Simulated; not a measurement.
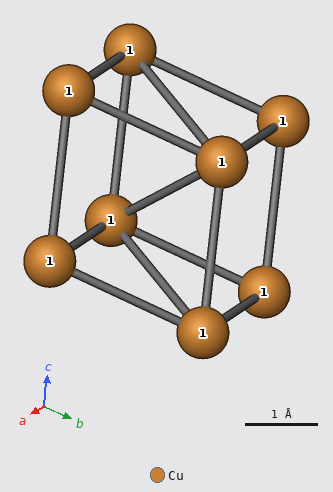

**Figure 1.** The structure (ball-and-stick view of the cell of the calculation, seen slightly off an axis; atoms are numbered from 1 in the order of the input).

Run report: Cu, phonon calculation

System: Cu (I4/mmm, 1 atom in the cell).
Method: DFT LDA, scalar-relativistic, plane waves, PAW, no spin polarisation.

The structure derives from a Materials Project entry. It belongs to a series of runs on one base structure; here: phonons at volume × 0.98. Figures and captions count atoms from 1; the log counts them from 0 in places.

The program's output
```
Engine: dft, x86_64-unknown-linux-gnu
Pseudopotentials: kind: paw
Pseudopotential: Cu, paw, valence charge 19, recommended cutoff 420 eV (normal), Cu.paw
Functional definition: SPW92
  exchange = slater_x
  correlation = pw_c
Crystal: 1 atoms, lattice volume = 10.719 Å³
Basis set: ecut = 420 eV, 201 PW (Γ), exchange–correlation on 36×36×36 points (8 copies of the dense FFT grid, shifted against one another)
Bands: 14, of which v1, the nominal top of the filled ones, is band 10 counted from 1 (9 counted from 0)
Symmetry: 16 space group operations
k-points: 1063 of 13824
Non-local potential: Cu, projectors of the file, l = 0: 3, l = 1: 2, l = 2: 3, l = 3: 1
PAW form: soft (Blöchl's): semilocal exchange-correlation on the pseudo side does not see the compensation charge
PAW frozen core: Cu, regenerated for the run's functional, and the local potential with it (the file was generated under x = pbe(κ = 0.804, μ = 0.2195149727645171), c = pbe(β = 0.06672455060314922))
PAW one-centre angular grid: Cu, 590 points (default); XC on 64 Gauss nodes
Initial density: superposition of atomic densities (neutral atoms: chi_scale 0, normalization atom), corrected by the library's trained network
Initial wavefunctions: pseudopotential atomic-orbital guess
Functional: x = slater, c = lda
SCF iter   1: F=—  HF=-6555.697281 eV  |F-HF|=—  |Δ(HF+E_count)|=         —  Δρ=2.45e-2  dr2=2.83e-2  ethr=1.77e-3  ⟨swp⟩=5.0  Hψ=74780  notcnv=0
preconditioner: auto → none  [metal: Δε(μ)=0.021 eV  Ē_g=18.317 eV  σ=0.150 eV  W_gap=0.04  n_scr=0 (ndim 8)  ℏωp=37.6 eV  f_vac=0.000  D(μ)=0.31/eV (n_scr^D=0)]
SCF iter   2: F=—  HF=-6555.689763 eV  |F-HF|=—  |Δ(HF+E_count)|=   7.52e-3  Δρ=2.10e-3  dr2=3.59e-4  ethr=1.49e-4  ⟨swp⟩=2.8  Hψ=32590  notcnv=0  defer=67
SCF iter   3: F=—  HF=-6555.689695 eV  |F-HF|=—  |Δ(HF+E_count)|=   6.82e-5  Δρ=1.58e-3  dr2=6.99e-5  ethr=1.89e-6  ⟨swp⟩=2.1  Hψ=21108  notcnv=0  defer=67
SCF iter   4: F=—  HF=-6555.689738 eV  |F-HF|=—  |Δ(HF+E_count)|=   4.30e-5  Δρ=2.89e-5  dr2=6.07e-8  ethr=3.68e-7  ⟨swp⟩=1.0  Hψ=14865  notcnv=0  defer=67
SCF iter   5: F=—  HF=-6555.689739 eV  |F-HF|=—  |Δ(HF+E_count)|=   8.57e-7  Δρ=3.46e-6  dr2=2.19e-10  ethr=3.19e-10  ⟨swp⟩=2.2  Hψ=25734  notcnv=0  defer=67
SCF iter   6: F=—  HF=-6555.689739 eV  |F-HF|=—  |Δ(HF+E_count)|=  1.16e-10  Δρ=1.60e-7  dr2=3.84e-13  ethr=1.00e-12  ⟨swp⟩=6.1  Hψ=65670  notcnv=0
SCF iter   7: F=-6555.689739 eV  HF=-6555.689739 eV  |F-HF|=9.09e-13  |Δ(HF+E_count)|=  2.73e-12  Δρ=6.32e-8  dr2=4.41e-14  ethr=1.00e-12  ⟨swp⟩=5.0  Hψ=57906  notcnv=0
SCF 1 converged in 7 iterations: F = -6555.689739 eV  dr2 = 4.41e-14
  greatest PAW one-centre occupation: 1.000 electrons in one spin orbital (limit 2), on the Cu atom at site 0 (counted from 0), in its partial waves of l = 0
```

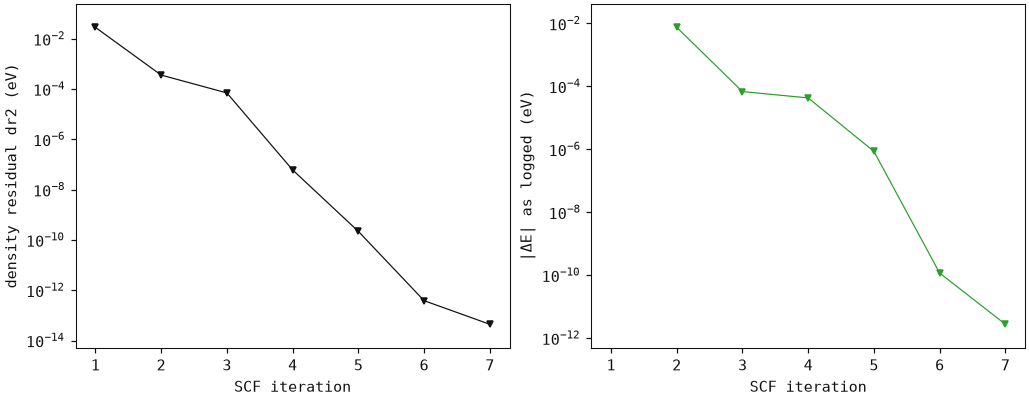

**Figure 2.** Convergence of the self-consistent field: density residual dr2 and size of the energy change against the SCF iteration. The residual falls at every step.

```
NSCF: frozen V_eff on 1063 k-points
WARN: eigensolver did not converge in 3 slots of this pass, the one above among them; of largest residual over every band (k=922): 1 band(s) unlocked (lowest unlocked band 13, counted from 0; max residual 2.20e-4 eV among the unlocked bands, 2.20e-4 eV over every band); of lowest unlocked band (k=852): band 13
NSCF: frozen V_eff on 1963 k-points
DFPT response loops at q = (0, 0, 0) (fractional): preconditioner auto → Kerker (q_TF=auto, 3.001 Å⁻¹) (partly filled bands, converged f_vac=0.000); β = 1.00, the filter's whole step (`scf.mixing.beta` (0.50) is not read by the response loops under this deck's `scf.mixing.preconditioner`; to damp them name `kerker` or `kerker_dos`, under which they read `scf.mixing.beta`, and type it under 1.00, their step now; both keys bind the ground state too); Broyden in place of MSR1
NSCF: frozen V_eff on 7228 k-points
DFPT response loops at q = (0, 0, -0.5) (fractional): mixed as the last ones told, above
NSCF: frozen V_eff on 7228 k-points
DFPT response loops at q = (0, -0.5, 0) (fractional): mixed as the last ones told, above
NSCF: frozen V_eff on 3926 k-points
DFPT response loops at q = (-0.5, -0.5, -0.5) (fractional): mixed as the last ones told, above
SCF converged after 7 iterations
Free energy (F): -6555.689739 eV
Harris-Foulkes:  -6555.689739 eV  (|F-HF|=9.09e-13)
Internal energy: -6555.667277 eV  (E = F + TS)
E sigma→0 (E₀):  -6555.678508 eV
Entropy (-TS):   -0.022462 eV (-22.462 meV/atom)
Fermi energy:    18.532962 eV
--- Per-component energies (eV) ---
  E_band       = -327.792035
  E_kinetic    = 301.832043
  E_local      = -3872.761728  (includes V_loc(G=0)·N_el)
  E_nonlocal   = 393.440299
  E_hartree    = 1708.356227
  E_xc         = -90.061673
  E_vxc        = -116.819625  (∫ρ·V_xc dr)
  E_paw        = -1592.281756  (= ΣΔE_a)
  E_vpaw       = -450.195752  (= ΣTr[D̂ρ^β])
  E_aug_tail   = 0.000271  (compensation charges beyond the density's cutoff)
  E_ewald      = -3404.640620
  E_core_change = 0.449660  (= ΣΔE_core)
  E_smearing   = -0.022462  (= −TS)
  E_closure    = 0.000000  (closes the sum)
  Σ components = -6555.689739   (vs F -6555.689739, Δ=0.00e0)
--- Band table (eV; the first three rows and the last of 1063) ---
  k-point 0: bands = ["-93.4833", "-51.2097", "-51.2039", "-51.2039", "8.3361", "14.8971", "15.1667", "15.1667", "16.1068", "16.3960", "44.0006", "44.0006", "45.6077", "48.3151"]
  k-point 1: bands = ["-93.4829", "-51.2106", "-51.2068", "-51.2039", "8.4055", "14.8989", "15.1540", "15.1955", "16.0916", "16.3940", "43.0407", "43.9927", "45.4428", "47.4448"]
  k-point 2: bands = ["-93.4817", "-51.2152", "-51.2132", "-51.2036", "8.6122", "14.9026", "15.1172", "15.2806", "16.0501", "16.3883", "41.0605", "43.8591", "45.0374", "46.5316"]
  k-point 1062: bands = ["-93.4393", "-51.3336", "-51.3336", "-51.3206", "13.2461", "13.3072", "16.9055", "16.9055", "16.9724", "26.2965", "26.2965", "28.6247", "32.4110", "33.1727"]
--- Phonons (Γ-DFPT): 2 representative perturbations + reference (Σ response iterations 6) ---
  ASR residual: 2.358e-4 → 0.000e0 eV/Å²; symmetrization residual: 7.521e-13 eV/Å²
  ASR residual per site (eV/Å²): 2.36e-4
  Γ frequencies (cm⁻¹): 0.00 0.00 0.00
--- Phonons (arbitrary-q DFPT): 4 irreducible q on the 2×2×2 mesh ---
  q = [0.0000, 0.0000, 0.0000] (star 1, of the zone-centre solve; hermiticity 1.29e-9, symmetrization 2.61e-9): -0.00 -0.00 0.00
  q = [0.0000, 0.0000, -0.5000] (star 2, 2 solved perturbations in 5577 linear systems a pass and spin channel, the states on 3614 of 13824 k-point pairs; hermiticity 9.12e-14, symmetrization 3.65e-13): -53.63 181.05 287.18
  q = [0.0000, -0.5000, 0.0000] (star 4, 3 solved perturbations on 3614 of 13824 k-point pairs; hermiticity 6.66e-7, symmetrization 4.67e-13): 49.32 191.56 286.14
  q = [-0.5000, -0.5000, -0.5000] (star 1, 2 solved perturbations in 3026 linear systems a pass and spin channel, the states on 1963 of 13824 k-point pairs; hermiticity 1.17e-13, symmetrization 1.05e-13): 257.45 272.33 272.33
  sum rule: each row above includes the acoustic sum rule's correction from the zone centre's row sums; it moved no ω² by more than (1.00 cm⁻¹)²
  mesh force constants: q→R imaginary residual 0.00e0; ASR residual 2.358e-4 → 0.000e0 eV/Å²; symmetrization residual 2.220e-15 eV/Å²
  interpolated dispersion: 67 rows × 3 modes
  density of states and harmonic sums: on the 32×32×30 q-mesh, interpolated from the force constants of a 2×2×2 supercell (no non-analytic term)
  largest difference from the sums on the solved wave vectors: F 7.88e-2 eV, S 1.31e-4 and C_V 5.18e-5 eV/K
  zero-point energy: 0.034037 eV/cell   skipped modes (ω ≤ 0): 210, of them read as no rigid motion or as one in doubt: 207 (2.363e-2 modes/cell left out, lowest -53.63 cm⁻¹)   left out of the sums: 7.91e-3 of the cell's modes: C_V's classical limit lies that fraction below 3 k_B per atom; for a crystal, a wire or a layer, F and S can be off by more, and a phonons.interpolated_qmesh denser along its periods is the remedy for the sampling
```

File phthermo.tsv
```
# format = dft-phthermo/1
# interpolated_qmesh = 32 32 30
# force_constants_supercell = 2 2 2
# non_analytic_term = not included (the non-analytic LO-TO correction is not applied to the interpolated dynamical matrix; polar crystals: no LO-TO splitting at GAMMA, and LO and other optical branches, acoustic branches and sound speeds, and with them the density of states and the thermodynamics, can be off between the wave vectors that the force constants were sampled on, most near GAMMA; a larger extent of the force constants narrows that region and is not shown to mend the acoustic slopes)
# zero_point_energy_ev = 3.4037324409e-2
# n_skipped_modes = 210
# share_of_modes_left_out = 7.9101562500e-3
# vibrations_at_or_below_zero_n_entries = 207
# vibrations_at_or_below_zero_modes_per_cell = 2.3632812500e-2
# vibrations_at_or_below_zero_lowest_omega_inv_cm = -53.631
# rigid_motions_known_by = geometry
# t_k	f_vib_ev	s_ev_per_k	c_v_ev_per_k
0.0000	3.4037324409e-2	0.0000000000e0	0.0000000000e0
100.0000	3.0425541873e-2	9.9261069123e-5	1.4782377401e-4
200.0000	1.3661702990e-2	2.2922598928e-4	2.1885268703e-4
300.0000	-1.4167386391e-2	3.2238936670e-4	2.3851897412e-4
400.0000	-5.0045593423e-2	3.9219353550e-4	2.4610930345e-4
500.0000	-9.2128716199e-2	4.4754705199e-4	2.4975958963e-4
600.0000	-1.3923638227e-1	4.9327858148e-4	2.5178031210e-4
700.0000	-1.9055821699e-1	5.3219035427e-4	2.5301189050e-4
800.0000	-2.4550605954e-1	5.6603145212e-4	2.5381658901e-4
900.0000	-3.0363449034e-1	5.9596063590e-4	2.5437074282e-4
1000.0000	-3.6459486627e-1	6.2278294105e-4	2.5476835736e-4
```

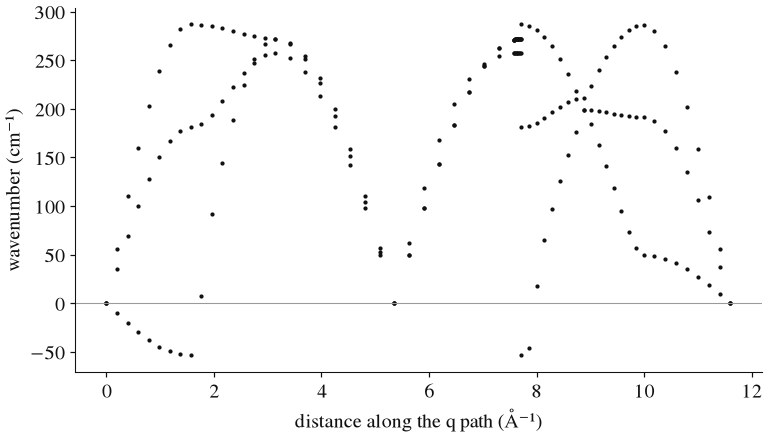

**Figure 3.** Phonon frequencies along the path of the input (imaginary ones negative). The highest is 287 cm⁻¹; the lowest is 54i cm⁻¹, so the structure is dynamically unstable.

This output came from the following input.

Input file
```yaml
crystal:
  lattice:
    - [-1.4157490047, 1.4157490047, 1.3370191444]
    - [1.4157490047, -1.4157490047, 1.3370191444]
    - [1.4157490047, 1.4157490047, -1.3370191444]
  atoms:
    - { symbol: Cu, position: [0.0, 0.0, 0.0] }
basis:
  ecutwfc: 420
kpoints:
  mp_grid: { grid: [24, 24, 24] }
hamiltonian:
  xc: lda
scf:
  occupations: { method: fermi_dirac, width: 0.15 }
output:
  eigenvalues: true
phonons:
  method: dfpt
  eigenvectors: true
  qmesh: [2, 2, 2]
  temperatures: { t_max: 1000, t_step: 100 }
  qpath:
    path:
      - [[0.0, 0.0, 0.0], [0.0, 0.0, 0.5], [-0.5, 0.5, 0.5], [0.0, 0.0, 0.0], [0.4729681, 0.4729681, -0.4729681]]
      - [[-0.4729681, 0.5270319, 0.4729681], [-0.5, 0.5, 0.5]]
      - [[0.0, 0.0, 0.5], [0.25, 0.25, 0.25], [0.0, 0.5, 0.0], [0.0, 0.0, 0.0]]
    npoints: 8
```

Launched with:
```bash
dft run input.yaml --threads 1 --pin off --max-ram 3072MiB --backend cpu --events-out ev --progress --plain --runs-dir out
```

Key numbers

```json
{"quantity": "outcome", "value": "converged"}
{"quantity": "space group (tolerance 0.01 Å)", "value": "I4/mmm (139)"}
{"quantity": "electrons treated", "value": "19"}
{"quantity": "free energy", "value": "−6555.6897 eV"}
{"quantity": "Fermi energy", "value": "18.533 eV"}
{"quantity": "gap on the k-point mesh", "value": "none (metallic)"}
{"quantity": "hardware", "value": "1 thread of Intel Xeon (Sapphire Rapids), 32 GiB of memory available, shared host"}
{"quantity": "wall time", "value": "4.1 min"}
{"quantity": "peak memory", "value": "1.8 GiB"}
```

Remarks

Results are sensitive to the k-point mesh. Notes on the run: the eigensolver left some states unconverged.
